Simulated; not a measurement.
## NiI2 (charge −1): density-of-states calculation

System: NiI2 (3 atoms in the cell, total charge −1).
Method: DFT PBE, scalar-relativistic, plane waves, PAW, spin-polarised.

The structure derives from an entry of the Crystallography Open Database. It belongs to a series of runs on one base structure; here: input drawn at random. Figures and captions count atoms from 1; the log counts them from 0 in places.

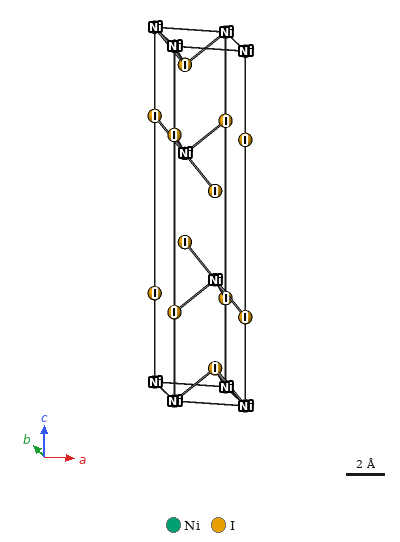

The input geometry (ball-and-stick view of the cell 3 times as large as that of the calculation, set on its symmetry axes, seen slightly off an axis). Near neighbours in the crystal (not all of them lie inside the picture): Ni has 6 I at 2.78 Å; I has 3 Ni at 2.78 Å.

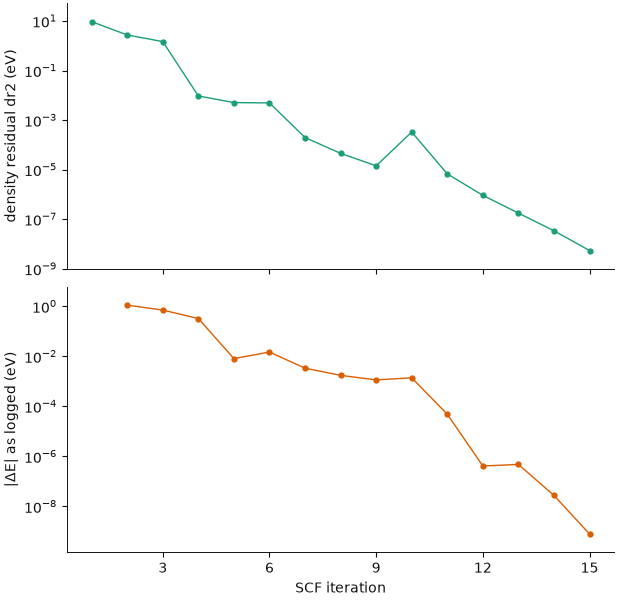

Convergence of the self-consistent field: density residual dr2 and size of the energy change against the SCF iteration. The residual comes down, with one marked jump up, by a factor of about 25, at step 10.

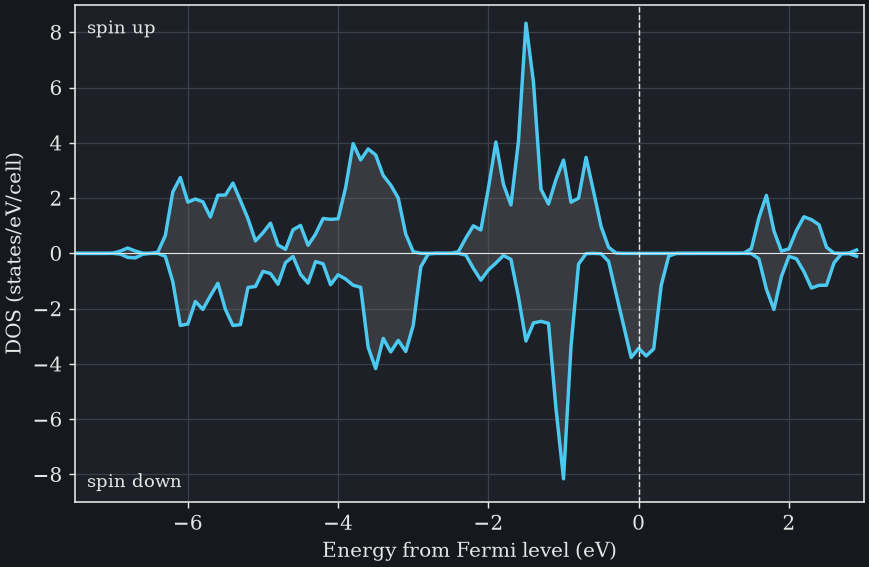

Density of states, with energies from the Fermi level.

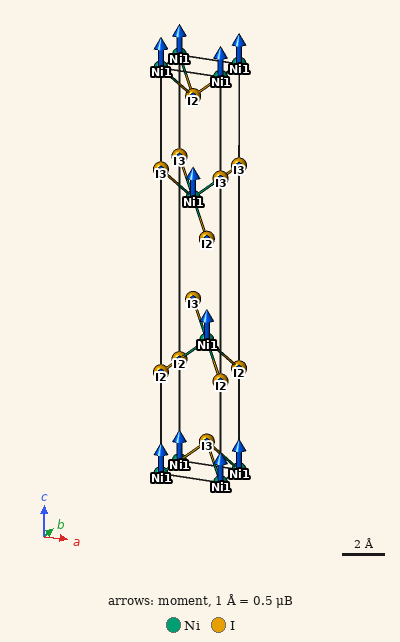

Magnetic moments of the sites as blue arrows (ball-and-stick view of the cell 3 times as large as that of the calculation, set on its symmetry axes, seen slightly off an axis; atoms are numbered from 1 in the order of the input); small moments hardly show. The run is collinear, so the axis drawn is arbitrary. Site moments: Ni1 (0.76 μB); I2, I3 (0.09 μB). They are counted near the atoms and needn't add up to the moment of the cell.

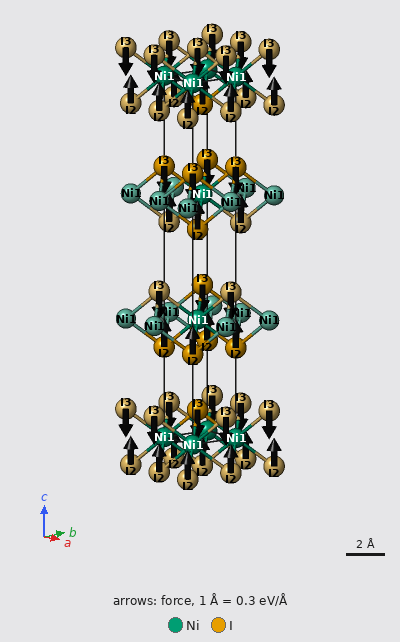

Forces on the atoms as black arrows (ball-and-stick view of the cell 3 times as large as that of the calculation, set on its symmetry axes, seen slightly off an axis; neighbours outside the cell are drawn fainter; atoms are numbered from 1 in the order of the input). The largest act on I2, I3 (0.47 eV/Å). The geometry is not a stationary point of this energy.

The input and output of the run follow.

Input file:
```yaml
crystal:
  lattice:
    - [1.9475002278, 1.1243897808, 6.54333]
    - [-1.9475002278, 1.1243897808, 6.54333]
    - [0.0, -2.2487795616, 6.54333]
  atoms:
    - { symbol: Ni, position: [0.0, 0.0, 0.0], spin: 1.41 }
    - { symbol: I, position: [0.25, 0.25, 0.25], spin: 0.25 }
    - { symbol: I, position: [0.75, 0.75, 0.75], spin: 0.25 }
total_charge: -1
basis:
  ecutwfc: 420
kpoints:
  mp_grid: { kspacing: 0.83 }
hamiltonian:
  xc: pbe
scf:
  occupations: { method: gaussian, width: 0.1 }
  lower_state_search: "off"
output:
  forces: true
  stress: true
  eigenvalues: true
  populations: true
  dos: { method: smearing }
magnetization:
  spin_polarized: true
```

Launched with:
```bash
dft run input.yaml --threads 1 --pin off --max-ram 1331MiB --backend cpu --events-out ev --progress --plain --runs-dir out
```

The program's output:
```
basis.fft_grid_basis auto: the FFT boxes are laid along the combinations [[1, 0, -1], [0, 1, -1], [0, 0, 1]] of the cell's own vectors, 3.895, 3.895 and 6.919 Å long. The dense box has 27×27×48 points. Along the cell's own vectors, as sized, it would have 48×48×48, 3.16 times as many. Of the 12 symmetry operations that the crystal satisfies within crystal.symmetry.tolerance (time reversal apart; of a slab, those that keep its plane) the dense box along the cell's own vectors carries 12, and the one as laid loses 8 of those. basis.fft_grid_basis: typed keeps the cell's own vectors: state it where this run's energies or levels are differenced outside the engine with another run's, or held beside a run that keeps those vectors.
Engine: dft, x86_64-unknown-linux-gnu
Pseudopotentials: kind: paw
Pseudopotential: Ni, paw, valence charge 18, recommended cutoff 420 eV (normal), Ni.paw
Pseudopotential: I, paw, valence charge 17, recommended cutoff 420 eV (normal), I.paw
Functional definition: PBE
  parameter kappa = 0.804
  parameter beta = 0.06672455060314922
  exchange = pbe_x(kappa = kappa, mu = beta*pi^2/3)
  correlation = pbe_c(beta = beta)
Crystal: 3 atoms, lattice volume = 85.970 Å³
Basis set: ecut = 420 eV, 1725 PW (Γ), FFT grids on a1−a3, a2−a3, a3, exchange–correlation on 54×54×96 points (8 copies of the dense FFT grid, shifted against one another)
Bands: 33, of which v1, the nominal top of the filled ones, is band 27 counted from 1 (26 counted from 0)
Symmetry: 12 space group operations
Space group: R-3m (ITA 166), of the structure as read, at distance tolerance 4.4e-5 Å
Magnetic group: BNS 166.97 (UNI 1327), of the structure as read, at distance tolerance 4.4e-5 Å
k-points: 6 of 27
Non-local potential: Ni, projectors of the file, l = 0: 3, l = 1: 2, l = 2: 3, l = 3: 1
Non-local potential: I, projectors of the file, l = 0: 2, l = 1: 2, l = 2: 2, l = 3: 2
PAW form: soft (Blöchl's): semilocal exchange-correlation on the pseudo side does not see the compensation charge
PAW one-centre angular grid: Ni, 590 points (default); XC on 64 Gauss nodes
PAW one-centre angular grid: I, 590 points (default); XC on 64 Gauss nodes
Initial density: superposition of atomic densities (chi_scale 0.1, normalization cell, long waves kept (reshape's long-wave potential 0.11 eV rms))
Starting moments: Σ|m| = 1.91 μB on 3 of 3 sites
Initial wavefunctions: pseudopotential atomic-orbital guess
Functional: x = pbe(κ = 0.804, μ = 0.2195149727645171), c = pbe(β = 0.06672455060314922)
SCF iter   1: F=—  HF=-20858.451036 eV  |F-HF|=—  |Δ(HF+E_count)|=         —  Δρ=7.36e-2 (↑4.42e-2 ↓7.36e-2)  dr2=9.37e0  dr2_m=1.55e0  M=0.831 μB ∫|m|=0.880 μB  β_m=0.30  ethr=3.10e-3  ⟨swp⟩=7.9  Hψ=1823  notcnv=0
preconditioner: auto → Kerker (q_TF=auto, 2.517 Å⁻¹)  [metal: Δε(μ)=0.094 eV  Ē_g=9.436 eV  σ=0.100 eV  W_gap=0.44  n_scr=28 (ndim 8)  ℏωp=20.0 eV  f_vac=0.045  D(μ)=1.53/eV (n_scr^D=2)]
spin=Collinear: Kerker preconditioning applied to the charge; magnetization (m = ρ↑ − ρ↓) channel mixes plain (no charge-response kernel on spin).
SCF iter   2: F=—  HF=-20857.349039 eV  |F-HF|=—  |Δ(HF+E_count)|=    1.10e0  Δρ=3.84e-2 (↑3.84e-2 ↓2.48e-2)  dr2=2.72e0  dr2_m=3.33e-1  M=0.998 μB ∫|m|=1.057 μB  β_m=0.30  ethr=3.10e-3  ⟨swp⟩=3.8  Hψ=876  notcnv=0  defer=19
preconditioner: auto → Resta (q_TF=auto, 2.517 Å⁻¹)  ε∞=5.7  [insulator: Δε(μ)=0.241 eV  Ē_g=9.234 eV  σ=0.100 eV  W_gap=0.62  n_scr=28 (ndim 8)  ℏωp=20.0 eV  f_vac=0.042  D(μ)=1.93/eV (n_scr^D=16)  ε∞_Penn≈5.7]
spin=Collinear: Resta preconditioning applied to the charge; magnetization (m = ρ↑ − ρ↓) channel mixes plain (no charge-response kernel on spin).
SCF iter   3: F=—  HF=-20856.648605 eV  |F-HF|=—  |Δ(HF+E_count)|=   7.00e-1  Δρ=2.72e-2 (↑1.61e-2 ↓2.72e-2)  dr2=1.47e0  dr2_m=1.94e-1  M=0.998 μB ∫|m|=1.053 μB  β_m=0.30  ethr=3.10e-3  ⟨swp⟩=3.2  Hψ=773  notcnv=0  defer=19
SCF iter   4: F=—  HF=-20856.327473 eV  |F-HF|=—  |Δ(HF+E_count)|=   3.21e-1  Δρ=8.95e-3 (↑6.79e-3 ↓8.95e-3)  dr2=9.38e-3  dr2_m=4.43e-2  M=1.000 μB ∫|m|=1.060 μB  β_m=0.30  ethr=2.78e-3  ⟨swp⟩=3.1  Hψ=670  notcnv=0  defer=16
SCF iter   5: F=—  HF=-20856.335513 eV  |F-HF|=—  |Δ(HF+E_count)|=   8.04e-3  Δρ=5.70e-3 (↑5.30e-3 ↓5.70e-3)  dr2=5.07e-3  dr2_m=2.08e-2  M=1.000 μB ∫|m|=1.061 μB  β_m=0.30  ethr=1.77e-5  ⟨swp⟩=2.0  Hψ=733  notcnv=0  defer=16
SCF iter   6: F=—  HF=-20856.350223 eV  |F-HF|=—  |Δ(HF+E_count)|=   1.47e-2  Δρ=4.17e-3 (↑4.17e-3 ↓3.41e-3)  dr2=4.92e-3  dr2_m=1.04e-2  M=1.000 μB ∫|m|=1.062 μB  β_m=0.30  ethr=9.56e-6  ⟨swp⟩=2.1  Hψ=691  notcnv=0  defer=16
SCF iter   7: F=—  HF=-20856.353551 eV  |F-HF|=—  |Δ(HF+E_count)|=   3.33e-3  Δρ=2.98e-3 (↑2.45e-3 ↓2.98e-3)  dr2=1.97e-4  dr2_m=5.78e-3  M=1.000 μB ∫|m|=1.062 μB  β_m=0.30  ethr=9.28e-6  ⟨swp⟩=2.0  Hψ=647  notcnv=0  defer=16
SCF iter   8: F=—  HF=-20856.355273 eV  |F-HF|=—  |Δ(HF+E_count)|=   1.72e-3  Δρ=2.08e-3 (↑1.87e-3 ↓2.08e-3)  dr2=4.53e-5  dr2_m=3.05e-3  M=1.000 μB ∫|m|=1.062 μB  β_m=0.30  ethr=3.71e-7  ⟨swp⟩=2.1  Hψ=686  notcnv=0  defer=16
Mixer restart at iter 8: flushing history
spin-set hold released at iteration 8 (site moments contracting): the magnetisation degrees of freedom join the quasi-Newton model from the next iteration; the mixer history was flushed
SCF iter   9: F=—  HF=-20856.356401 eV  |F-HF|=—  |Δ(HF+E_count)|=   1.13e-3  Δρ=1.50e-3 (↑1.36e-3 ↓1.50e-3)  dr2=1.42e-5  dr2_m=1.61e-3  M=1.000 μB ∫|m|=1.062 μB  β_m=0.65  ethr=8.54e-8  ⟨swp⟩=2.0  Hψ=705  notcnv=0  defer=16
SCF iter  10: F=—  HF=-20856.357768 eV  |F-HF|=—  |Δ(HF+E_count)|=   1.37e-3  Δρ=4.95e-4 (↑2.78e-4 ↓4.95e-4)  dr2=3.30e-4  dr2_m=1.03e-5  M=1.000 μB ∫|m|=1.062 μB  β_m=0.49  ethr=2.68e-8  ⟨swp⟩=3.1  Hψ=800  notcnv=0  defer=16
SCF iter  11: F=—  HF=-20856.357720 eV  |F-HF|=—  |Δ(HF+E_count)|=   4.80e-5  Δρ=8.62e-5 (↑5.69e-5 ↓8.62e-5)  dr2=6.72e-6  dr2_m=1.99e-6  M=1.000 μB ∫|m|=1.062 μB  β_m=0.65  ethr=2.68e-8  ⟨swp⟩=2.8  Hψ=751  notcnv=0  defer=16
SCF iter  12: F=—  HF=-20856.357720 eV  |F-HF|=—  |Δ(HF+E_count)|=   4.09e-7  Δρ=2.90e-5 (↑2.33e-5 ↓2.90e-5)  dr2=9.14e-7  dr2_m=2.85e-7  M=1.000 μB ∫|m|=1.062 μB  β_m=0.82  ethr=1.27e-8  ⟨swp⟩=2.1  Hψ=459  notcnv=0  defer=16
SCF iter  13: F=—  HF=-20856.357720 eV  |F-HF|=—  |Δ(HF+E_count)|=   4.72e-7  Δρ=1.06e-5 (↑1.06e-5 ↓6.44e-6)  dr2=1.76e-7  dr2_m=6.00e-9  M=1.000 μB ∫|m|=1.062 μB  β_m=0.91  ethr=1.72e-9  ⟨swp⟩=2.0  Hψ=516  notcnv=0  defer=16
iter 14 met the thresholds in force, and the SCF goes on: an eigenvalue changes by 1.20 meV, over its tolerance of 0.50 meV (output.eigenvalues, Limitations)
SCF iter  14: F=-20856.357720 eV  HF=-20856.357720 eV  |F-HF|=2.74e-8  |Δ(HF+E_count)|=   2.72e-8  Δρ=4.59e-6 (↑2.76e-6 ↓4.59e-6)  dr2=3.39e-8  dr2_m=7.88e-10  M=1.000 μB ∫|m|=1.062 μB  β_m=0.95  ethr=1.89e-10  ⟨swp⟩=12.4  Hψ=1954  notcnv=0
SCF iter  15: F=-20856.357720 eV  HF=-20856.357720 eV  |F-HF|=4.81e-9  |Δ(HF+E_count)|=  7.79e-10  Δρ=1.68e-6 (↑1.13e-6 ↓1.68e-6)  dr2=5.41e-9  dr2_m=7.37e-11  M=1.000 μB ∫|m|=1.062 μB  ethr=6.40e-11  ⟨swp⟩=2.1  Hψ=1169  notcnv=0
SCF 1 converged in 15 iterations: F = -20856.357720 eV  dr2 = 5.41e-9
  greatest PAW one-centre occupation: 1.003 electrons in one spin orbital (limit 2), on the Ni atom at site 0 (counted from 0), in its partial waves of l = 1
SCF converged after 15 iterations
an eigenvalue changed by more than its tolerance at an iteration that met the thresholds in force, so the SCF went on 1 time: the last check found none over its tolerance
Magnetization: 1.0000 μB (27.0000 up, 26.0000 down)
Absolute magnetization: 1.0628 μB (∫|ρ↑−ρ↓|, with the PAW one-centre terms)
Spin contamination: 0.0037 ħ² per cell (⟨S²⟩ above its minimum at these occupations)
Per-site moments (μB) at R_I (Å): [(0.7560164895990922, 1.1470880728982062), (0.09470569426806881, 1.1470880728982065), (0.09470569426806845, 1.1470880728982062)]
Free energy (F): -20856.357720 eV
Harris-Foulkes:  -20856.357720 eV  (|F-HF|=4.81e-9)
Internal energy: -20856.340928 eV  (E = F + TS)
E sigma→0 (E₀):  -20856.349324 eV
Entropy (-TS):   -0.016792 eV (-5.597 meV/atom)
Fermi energy:    9.870195 eV
--- Per-component energies (eV) ---
  E_band       = -1103.962495
  E_kinetic    = 675.275584
  E_local      = -9064.840956  (includes V_loc(G=0)·N_el)
  E_nonlocal   = 474.561414
  E_hartree    = 4286.775533
  E_xc         = -347.581839
  E_vxc        = -375.206515  (∫ρ·V_xc dr)
  E_paw        = -11278.612592  (= ΣΔE_a)
  E_vpaw       = -1387.298110  (= ΣTr[D̂ρ^β])
  E_aug_tail   = 0.000472  (compensation charges beyond the density's cutoff)
  E_ewald      = -5601.918544
  E_smearing   = -0.016792  (= −TS)
  E_closure    = -0.000000  (closes the sum)
  E_deformation_potential = -14.109804  (in the stress; not in F)
  Σ components = -20856.357720   (vs F -20856.357720, Δ=0.00e0)
--- Forces (eV/Å), atoms counted from 1 ---
  atom   1  Ni    -0.00000000     0.00000000     0.00000000
  atom   2  I      0.00000000    -0.00000000     0.46941716
  atom   3  I      0.00000000     0.00000000    -0.46941716
  max |Σ_I F_I| component: 1.67e-16 eV/Å
--- Stress (GPa, compression-positive) ---
        3.377301       0.000000      -0.000000
        0.000000       3.377301      -0.000000
        0.000000      -0.000000      -1.243382
  P = ⅓ Tr σ = 1.8371 GPa (18.371 kbar)
--- Band table (eV; the first three rows and the last of 12) ---
  k-point 0 ↑: bands = ["-93.2053", "-53.6984", "-53.6510", "-53.6510", "-36.3523", "-36.3523", "-36.3523", "-36.3523", "-36.3496", "-36.3491", "-36.3491", "-36.3489", "-36.3477", "-36.3477", "-5.1800", "-4.1789", "3.0708", "6.2116", "6.2116", "7.6458", "7.8206", "7.8206", "8.0469", "8.0469", "8.1493", "9.2326", "9.2326", "11.9575", "12.8439", "14.8860", "14.8860", "16.6091", "17.0076"]
  k-point 1 ↑: bands = ["-93.2053", "-53.6984", "-53.6513", "-53.6511", "-36.3523", "-36.3523", "-36.3506", "-36.3505", "-36.3492", "-36.3489", "-36.3486", "-36.3484", "-36.3482", "-36.3481", "-4.4403", "-3.8857", "3.9841", "4.4786", "4.6530", "6.0291", "6.3654", "6.6819", "7.9761", "8.3810", "8.4699", "8.8489", "8.9249", "12.2304", "13.5439", "14.7441", "15.7442", "16.1860", "16.3348"]
  k-point 2 ↑: bands = ["-93.2053", "-53.6984", "-53.6513", "-53.6511", "-36.3525", "-36.3521", "-36.3506", "-36.3505", "-36.3494", "-36.3493", "-36.3492", "-36.3480", "-36.3478", "-36.3477", "-4.4132", "-3.9146", "3.7997", "4.0682", "5.3296", "6.0470", "6.5047", "6.5975", "7.9613", "8.3505", "8.4002", "9.1496", "9.2109", "11.5851", "13.0682", "14.3722", "15.2871", "15.4128", "17.1455"]
  k-point 5 ↓: bands = ["-92.3062", "-52.8018", "-52.7842", "-52.7839", "-36.3321", "-36.3319", "-36.3314", "-36.3312", "-36.3304", "-36.3304", "-36.3288", "-36.3286", "-36.3275", "-36.3273", "-4.1498", "-4.0176", "3.7405", "4.4382", "5.7863", "6.3747", "6.5003", "6.6142", "8.3159", "8.8259", "8.9309", "9.6870", "9.9903", "11.6171", "13.7380", "14.1076", "14.8338", "15.6772", "17.7301"]
--- Löwdin populations: 3 sites ---
  site symbol       q [e]    m [muB]
     0     Ni     17.6635     0.7337
     1      I     17.4969     0.1456
     2      I     17.4969     0.1456
  spilling = 0.006465 (of n_electrons = 53.000000)
```

File populations.tsv:
```
# site	symbol	l	j	q_up	q_dn
# orbitals = lowdin
# n_electrons = 53.000000
# spilling = 0.006465
0	Ni	0_3S	-	0.999561	0.999583
0	Ni	0_4S	-	0.294308	0.296562
0	Ni	1_3P	-	2.999858	2.999772
0	Ni	2_3D	-	4.904865	4.169010
1	I	0_5S	-	0.980343	0.979076
1	I	1_5P	-	2.841104	2.696805
1	I	2_4D	-	4.999807	4.999780
2	I	0_5S	-	0.980343	0.979076
2	I	1_5P	-	2.841104	2.696805
2	I	2_4D	-	4.999807	4.999780
```

Summary:

```tsv
quantity	value
outcome	converged
space group (tolerance 0.01 Å)	R-3m (166)
electrons treated	53
free energy	−20856.3577 eV
Fermi energy	9.870 eV
gap on the k-point mesh	none (metallic)
net moment of the cell	1.00 μB
integrated absolute moment	1.06 μB
pressure	1.84 GPa
largest force (length of the vector)	0.469 eV/Å
hardware	1 thread of an x86-64 CPU, shared host
wall time	10 s
peak memory	0.37 GiB
```

Remarks:

The cell carries a charge of -1 e on a uniform background.
